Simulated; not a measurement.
**Single-point calculation of BaTiO₃ (part 1 of 2)**

BaTiO₃ (slab, 15 atoms in the cell), computed with DFT PBE, scalar-relativistic, plane waves, PAW, no spin polarisation.

The structure derives from an entry of the Crystallography Open Database. It belongs to a series of runs on one base structure; here: (1 0 1) slab cut from the bulk. Figures and captions count atoms from 1; the log counts them from 0 in places.

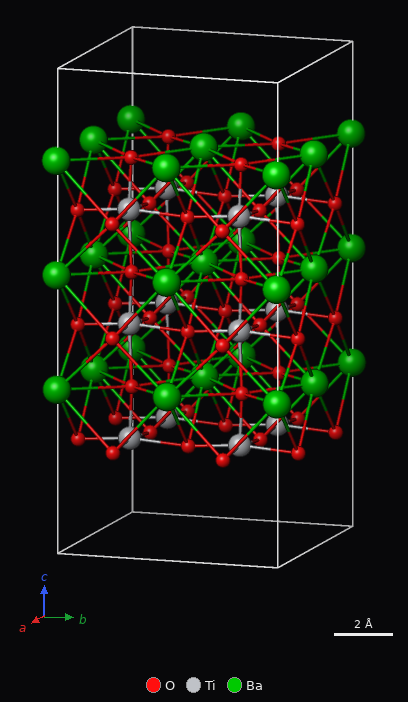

*The structure (ball-and-stick view of the 2 × 2 repeat of the cell, with the vacuum cut short, seen slightly off an axis). An atom can appear more than once, as a periodic image.*

## The input
```yaml
crystal:
  lattice:
    - [4.0597679931, 0.0, 0.0]
    - [0.021520673, 4.0597109526, 0.0]
    - [0.0, 0.0, 25.2163668709]
  atoms:
    - { symbol: O, position: [0.5090308457, 0.0196544254, 0.2974258758] }
    - { symbol: O, position: [0.0196544254, 0.5090308457, 0.2974258758] }
    - { symbol: Ti, position: [0.4780748033, 0.4780748033, 0.3023834357] }
    - { symbol: O, position: [0.5064503593, 0.5064503593, 0.3762119754] }
    - { symbol: Ba, position: [0.9897463489, 0.9897463489, 0.3805884446] }
    - { symbol: O, position: [0.5037578364, 0.0143814161, 0.4584187156] }
    - { symbol: O, position: [0.0143814161, 0.5037578364, 0.4584187156] }
    - { symbol: Ti, position: [0.472801794, 0.472801794, 0.4633762755] }
    - { symbol: O, position: [0.50117735, 0.50117735, 0.5372048153] }
    - { symbol: Ba, position: [0.9844733397, 0.9844733397, 0.5415812844] }
    - { symbol: O, position: [0.4984848271, 0.0091084068, 0.6194115554] }
    - { symbol: O, position: [0.0091084068, 0.4984848271, 0.6194115554] }
    - { symbol: Ti, position: [0.4675287847, 0.4675287847, 0.6243691153] }
    - { symbol: O, position: [0.4959043407, 0.4959043407, 0.6981976551] }
    - { symbol: Ba, position: [0.9792003304, 0.9792003304, 0.7025741242] }
basis:
  ecutwfc: 420
kpoints:
  mp_grid: { grid: [7, 7, 1] }
hamiltonian:
  xc: pbe
scf:
  occupations: { method: gaussian, width: 0.05 }
output:
  forces: true
  stress: true
  eigenvalues: true
efield:
  axis: 3
  dipole_correction: true
  ramp_width: 0.04
```

Hardware: 2 threads of Arm Neoverse V1, 24 GiB of memory available, shared host.

Command:
```bash
dft run input.yaml --threads 2 --pin off --max-ram 5120MiB --backend cpu --events-out ev --progress --plain --runs-dir out
```

## The program's output
```
Engine: dft, aarch64-unknown-linux-gnu
Pseudopotentials: kind: paw
Pseudopotential: O, paw, valence charge 6, recommended cutoff 420 eV (normal), O.paw
Pseudopotential: Ti, paw, valence charge 12, recommended cutoff 420 eV (normal), Ti.paw
Pseudopotential: Ba, paw, valence charge 10, recommended cutoff 420 eV (normal), Ba.paw
Functional definition: PBE
  parameter kappa = 0.804
  parameter beta = 0.06672455060314922
  exchange = pbe_x(kappa = kappa, mu = beta*pi^2/3)
  correlation = pbe_c(beta = beta)
Crystal: 15 atoms, lattice volume = 415.603 Å³
Basis set: ecut = 420 eV, 8141 PW (Γ), exchange–correlation on 60×60×360 points (8 copies of the dense FFT grid, shifted against one another)
Bands: 75, of which v1, the nominal top of the filled ones, is band 60 counted from 1 (59 counted from 0)
Symmetry: 2 space group operations
Space group: Cm (ITA 8), of the structure as read, at distance tolerance 7.5e-5 Å
k-points: 16 of 49 (time reversal used)
Non-local potential: O, projectors of the file, l = 0: 2, l = 1: 2, l = 2: 1
Non-local potential: Ti, projectors of the file, l = 0: 3, l = 1: 2, l = 2: 3, l = 3: 1
Non-local potential: Ba, projectors of the file, l = 0: 3, l = 1: 2, l = 2: 2, l = 3: 2
PAW form: soft (Blöchl's): semilocal exchange-correlation on the pseudo side does not see the compensation charge
PAW one-centre angular grid: O, 110 points (default); XC on 64 Gauss nodes
PAW one-centre angular grid: Ti, 590 points (default); XC on 64 Gauss nodes
PAW one-centre angular grid: Ba, 194 points (default); XC on 64 Gauss nodes
Initial density: superposition of atomic densities (neutral atoms: chi_scale 0, normalization atom), corrected by the library's trained network
Initial wavefunctions: pseudopotential atomic-orbital guess
Functional: x = pbe(κ = 0.804, μ = 0.2195149727645171), c = pbe(β = 0.06672455060314922)
SCF iter   1: F=—  HF=-30476.546774 eV  |F-HF|=—  |Δ(HF+E_count)|=         —  Δρ=8.14e-3  dr2=1.57e0  ethr=1.77e-3  p=0.426 e·Å  D=1.86e-1 V/Å  ΔV_dip=-4.68 eV  dr2_dipole=1.78e0  V_vac-E_F(+/−)=1.17/5.86 eV  ⟨swp⟩=9.4  Hψ=6356  notcnv=0  defer=15
efield: sawtooth ramp at fractional position 0.9800 (placed from the atoms, in the widest stretch of the axis that holds none; the zero of the levels goes with the place), width 0.0400; the density the first Hamiltonian is built on has a dipole p = 0.426 e·Å; the dipole correction subtracts the counter field D = 1.86e-1 V/Å, which shifts the + side's vacuum level by -4.68 eV against the − side's; the planar-averaged density in the ramp window peaks in size at 7.0e-5 e/Å³
preconditioner: auto → LDOS  [insulator: Δε(μ)=0.125 eV  Ē_g=10.252 eV  σ=0.050 eV  W_gap=0.60  n_scr=80 (ndim 8)  ℏωp=17.3 eV  f_vac=0.479  D(μ)=3.50/eV (n_scr^D=8)  ε∞_Penn≈3.8  β→1.0]
SCF iter   2: F=—  HF=-30498.584243 eV  |F-HF|=—  |Δ(HF+E_count)|=    2.20e1  Δρ=1.93e-1  dr2=1.46e3  ethr=1.31e-3  p=-1.090 e·Å  D=-4.74e-1 V/Å  ΔV_dip=11.96 eV  dr2_dipole=9.58e2  V_vac-E_F(+/−)=13.55/1.60 eV  ⟨swp⟩=6.3  Hψ=2985  notcnv=0  defer=111  recentre
SCF iter   3: F=—  HF=-30476.499578 eV  |F-HF|=—  |Δ(HF+E_count)|=    2.21e1  Δρ=3.93e-3  dr2=1.72e-1  ethr=1.31e-3  p=0.384 e·Å  D=1.67e-1 V/Å  ΔV_dip=-4.22 eV  dr2_dipole=1.07e-1  V_vac-E_F(+/−)=1.60/5.83 eV  ⟨swp⟩=3.4  Hψ=2421  notcnv=0  defer=131
SCF iter   4: F=—  HF=-30476.479584 eV  |F-HF|=—  |Δ(HF+E_count)|=   2.00e-2  Δρ=2.56e-3  dr2=3.94e-2  ethr=1.43e-4  p=0.372 e·Å  D=1.62e-1 V/Å  ΔV_dip=-4.09 eV  dr2_dipole=1.70e-2  V_vac-E_F(+/−)=1.77/5.86 eV  ⟨swp⟩=2.8  Hψ=2047  notcnv=0  defer=141
SCF iter   5: F=—  HF=-30476.478358 eV  |F-HF|=—  |Δ(HF+E_count)|=   1.23e-3  Δρ=2.05e-3  dr2=3.24e-2  ethr=3.28e-5  p=0.369 e·Å  D=1.61e-1 V/Å  ΔV_dip=-4.05 eV  dr2_dipole=2.01e-2  V_vac-E_F(+/−)=1.82/5.87 eV  ⟨swp⟩=1.8  Hψ=1485  notcnv=0  defer=141
SCF iter   6: F=—  HF=-30476.477565 eV  |F-HF|=—  |Δ(HF+E_count)|=   7.92e-4  Δρ=1.18e-3  dr2=1.64e-2  ethr=2.70e-5  p=0.361 e·Å  D=1.57e-1 V/Å  ΔV_dip=-3.96 eV  dr2_dipole=1.53e-2  V_vac-E_F(+/−)=1.94/5.91 eV  ⟨swp⟩=2.0  Hψ=1222  notcnv=0  defer=141
SCF iter   7: F=—  HF=-30476.476797 eV  |F-HF|=—  |Δ(HF+E_count)|=   7.68e-4  Δρ=6.39e-4  dr2=6.16e-3  ethr=1.37e-5  p=0.352 e·Å  D=1.53e-1 V/Å  ΔV_dip=-3.87 eV  dr2_dipole=6.35e-3  V_vac-E_F(+/−)=2.05/5.92 eV  ⟨swp⟩=1.9  Hψ=1134  notcnv=0  defer=141
SCF iter   8: F=—  HF=-30476.476434 eV  |F-HF|=—  |Δ(HF+E_count)|=   3.64e-4  Δρ=3.60e-4  dr2=3.09e-3  ethr=5.13e-6  p=0.346 e·Å  D=1.51e-1 V/Å  ΔV_dip=-3.80 eV  dr2_dipole=3.80e-3  V_vac-E_F(+/−)=2.10/5.91 eV  ⟨swp⟩=1.9  Hψ=1292  notcnv=0  defer=141
SCF iter   9: F=—  HF=-30476.476184 eV  |F-HF|=—  |Δ(HF+E_count)|=   2.50e-4  Δρ=2.56e-4  dr2=2.40e-3  ethr=2.57e-6  p=0.339 e·Å  D=1.48e-1 V/Å  ΔV_dip=-3.72 eV  dr2_dipole=2.39e-3  V_vac-E_F(+/−)=2.16/5.88 eV  ⟨swp⟩=1.8  Hψ=1209  notcnv=0  defer=141
SCF iter  10: F=—  HF=-30476.476168 eV  |F-HF|=—  |Δ(HF+E_count)|=   1.55e-5  Δρ=2.60e-4  dr2=2.08e-3  ethr=2.00e-6  p=0.341 e·Å  D=1.48e-1 V/Å  ΔV_dip=-3.74 eV  dr2_dipole=2.42e-3  V_vac-E_F(+/−)=2.14/5.88 eV  ⟨swp⟩=1.2  Hψ=1062  notcnv=0  defer=141
SCF iter  11: F=—  HF=-30476.475712 eV  |F-HF|=—  |Δ(HF+E_count)|=   4.56e-4  Δρ=2.42e-4  dr2=6.30e-4  ethr=1.73e-6  p=0.328 e·Å  D=1.43e-1 V/Å  ΔV_dip=-3.60 eV  dr2_dipole=2.22e-4  V_vac-E_F(+/−)=2.20/5.80 eV  ⟨swp⟩=2.0  Hψ=1318  notcnv=0  defer=141
SCF iter  12: F=—  HF=-30476.475674 eV  |F-HF|=—  |Δ(HF+E_count)|=   3.86e-5  Δρ=1.53e-4  dr2=2.01e-4  ethr=5.25e-7  p=0.326 e·Å  D=1.42e-1 V/Å  ΔV_dip=-3.58 eV  dr2_dipole=1.48e-5  V_vac-E_F(+/−)=2.21/5.79 eV  ⟨swp⟩=2.1  Hψ=1460  notcnv=0  defer=141
SCF iter  13: F=—  HF=-30476.475658 eV  |F-HF|=—  |Δ(HF+E_count)|=   1.54e-5  Δρ=6.84e-5  dr2=6.24e-5  ethr=1.68e-7  p=0.328 e·Å  D=1.43e-1 V/Å  ΔV_dip=-3.60 eV  dr2_dipole=6.41e-5  V_vac-E_F(+/−)=2.19/5.80 eV  ⟨swp⟩=2.0  Hψ=1527  notcnv=0  defer=141
SCF iter  14: F=—  HF=-30476.475738 eV  |F-HF|=—  |Δ(HF+E_count)|=   7.95e-5  Δρ=3.84e-5  dr2=4.91e-5  ethr=5.20e-8  p=0.327 e·Å  D=1.42e-1 V/Å  ΔV_dip=-3.59 eV  dr2_dipole=5.05e-5  V_vac-E_F(+/−)=2.20/5.79 eV  ⟨swp⟩=2.0  Hψ=1607  notcnv=0  defer=141
SCF iter  15: F=—  HF=-30476.475737 eV  |F-HF|=—  |Δ(HF+E_count)|=   9.19e-7  Δρ=1.89e-5  dr2=2.43e-6  ethr=4.09e-8  p=0.327 e·Å  D=1.43e-1 V/Å  ΔV_dip=-3.59 eV  dr2_dipole=1.11e-6  V_vac-E_F(+/−)=2.20/5.79 eV  ⟨swp⟩=1.2  Hψ=1062  notcnv=0  defer=141
SCF iter  16: F=—  HF=-30476.475739 eV  |F-HF|=—  |Δ(HF+E_count)|=   2.16e-6  Δρ=9.50e-6  dr2=6.98e-7  ethr=2.02e-9  p=0.327 e·Å  D=1.43e-1 V/Å  ΔV_dip=-3.60 eV  dr2_dipole=1.57e-7  V_vac-E_F(+/−)=2.20/5.79 eV  ⟨swp⟩=2.1  Hψ=1727  notcnv=0  defer=141
SCF iter  17: F=—  HF=-30476.475740 eV  |F-HF|=—  |Δ(HF+E_count)|=   8.47e-7  Δρ=4.07e-6  dr2=3.57e-7  ethr=5.82e-10  p=0.328 e·Å  D=1.43e-1 V/Å  ΔV_dip=-3.60 eV  dr2_dipole=1.72e-7  V_vac-E_F(+/−)=2.20/5.79 eV  ⟨swp⟩=2.1  Hψ=1505  notcnv=0  defer=141
SCF iter  18: F=—  HF=-30476.475740 eV  |F-HF|=—  |Δ(HF+E_count)|=   2.89e-7  Δρ=4.46e-6  dr2=2.35e-7  ethr=2.97e-10  p=0.328 e·Å  D=1.43e-1 V/Å  ΔV_dip=-3.60 eV  dr2_dipole=5.58e-8  V_vac-E_F(+/−)=2.20/5.79 eV  ⟨swp⟩=2.1  Hψ=1449  notcnv=0  defer=141
SCF iter  19: F=-30476.475740 eV  HF=-30476.475740 eV  |F-HF|=2.85e-8  |Δ(HF+E_count)|=   1.18e-7  Δρ=1.86e-6  dr2=4.38e-8  ethr=8.33e-11  p=0.328 e·Å  D=1.43e-1 V/Å  ΔV_dip=-3.60 eV  dr2_dipole=4.35e-8  V_vac-E_F(+/−)=2.20/5.79 eV  ⟨swp⟩=14.0  Hψ=7301  notcnv=0
WARN: efield: at this solve's end the planar-averaged density reaches 9.14e-5 e/Å³ inside the ramp window [0.9403, 0.0597] (bound 1e-5 e/Å³); the window's nearer edge stands 6.00 Å from this solve's nearest atom along the axis. Its work functions, free energy, forces, stress, dipole, levels and responses can be off, and this figure does not tell by how much. A short vacuum, a low `basis.ecutwfc` or `basis.ecutrho_ratio` and negative occupations (`scf.occupations.method`) can put density there. See the manual's quickstart, § The vacuum guard
SCF 1 converged in 19 iterations: F = -30476.475740 eV  dr2 = 4.38e-8
  greatest PAW one-centre occupation: 0.999 electrons in one spin orbital (limit 2), on the Ti atom at site 7 (counted from 0), in its partial waves of l = 0
```

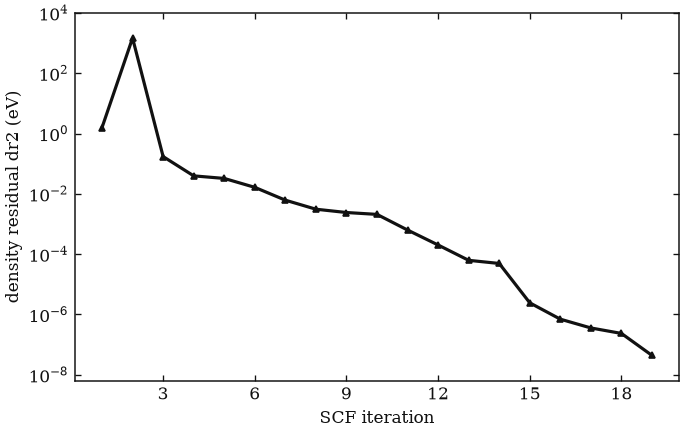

*Convergence of the self-consistent field: density residual dr2 against the SCF iteration.*

The residual comes down, with one marked jump up, by a factor of about 900, at step 2.

The PBE single point behind this (15 atoms in its input) took 53 s of wall time on 2 threads of Arm Neoverse V1. The machine was shared with other jobs. The program was a development build.
